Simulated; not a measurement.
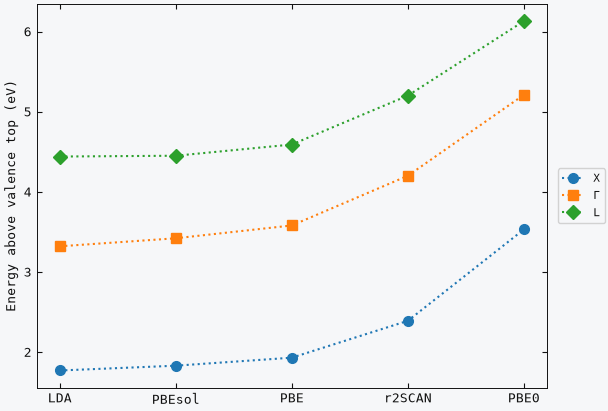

Lowest conduction level at each named k point, counted from the valence-band top at Γ, by several methods on one cell of rocksalt CaSe, space group Fm-3m (No. 225), 2 atoms in the primitive cell, volume scaled by a factor 0.96; cubic a = 5.832 Å. All runs are without spin-orbit coupling and carry no moments. The cell is at 4 GPa in PBE.

| method | program | X (eV) | Γ (eV) | L (eV) |
| --- | --- | --- | --- | --- |
| LDA | unnamed code | 1.77 | 3.32 | 4.44 |
| PBEsol | unnamed code | 1.83 | 3.42 | 4.45 |
| PBE | unnamed code | 1.93 | 3.58 | 4.59 |
| r2SCAN | unnamed code | 2.39 | 4.20 | 5.20 |
| PBE0 | unnamed code | 3.53 | 5.21 | 6.13 |

### What does HSE06 give? It was run as: HSE06, built-in PAW, 6×6×6 k mesh, 420 eV cutoff, Fermi-Dirac smearing of 0.05 eV.

HSE06 screens off the long-range part of PBE0's exact exchange, so it lies between PBE and PBE0, here 0.67 eV under PBE0 at X. HSE06 gives 2.86 eV at X, 4.55 eV at Γ and 5.45 eV at L, which is +0.93 eV from PBE at X.

### Does HSE06 shift these levels rigidly from PBE?

The shifts are +0.93 eV at X, +0.97 eV at Γ and +0.86 eV at L: a spread of 0.11 eV on a mean of 0.92 eV, so one shift describes them well.

### How do the methods rank at X?

From low to high: LDA 1.77, PBEsol 1.83, PBE 1.93, r2SCAN 2.39, HSE06 2.86, PBE0 3.53 eV.

Settings. LDA: built-in PAW, 8×8×8 k mesh, 420 eV cutoff, Fermi-Dirac smearing of 0.05 eV. PBEsol: built-in PAW, 8×8×8 k mesh, 420 eV cutoff, Fermi-Dirac smearing of 0.05 eV. PBE: built-in PAW, 8×8×8 k mesh, 420 eV cutoff, Fermi-Dirac smearing of 0.05 eV. r2SCAN: built-in PAW, 8×8×8 k mesh, 500 eV cutoff, Fermi-Dirac smearing of 0.05 eV. PBE0: built-in PAW, 6×6×6 k mesh, 420 eV cutoff, Fermi-Dirac smearing of 0.05 eV.

Spin-orbit coupling is left out, which matters for Se. LDA, PBEsol, r2SCAN, HSE06 and PBE0: the PAW data sets were made with another functional. LDA, GGA and most meta-GGA functionals understate gaps. HSE06 and PBE0: the k mesh is thin for exact exchange.

Wall-clock times with 2 atoms in the input: PBEsol single point, 0.58 s on 2 threads; PBE single point, 1 s on one thread; r2SCAN single point, 1.3 s on 2 threads; LDA single point, 2.3 s on one thread; HSE06 single point, 19 s on one NVIDIA H100 GPU, with 2 threads; PBE0 single point, 20 s on one NVIDIA H100 GPU, with 2 threads. They ran on 1 to 2 threads of various AMD EPYC and Intel Xeon processors, plus one NVIDIA H100 GPU for 2 of the runs. The times give a sense of scale, and aren't a controlled comparison. The hosts were shared, so the times are rough. The program was a development build.
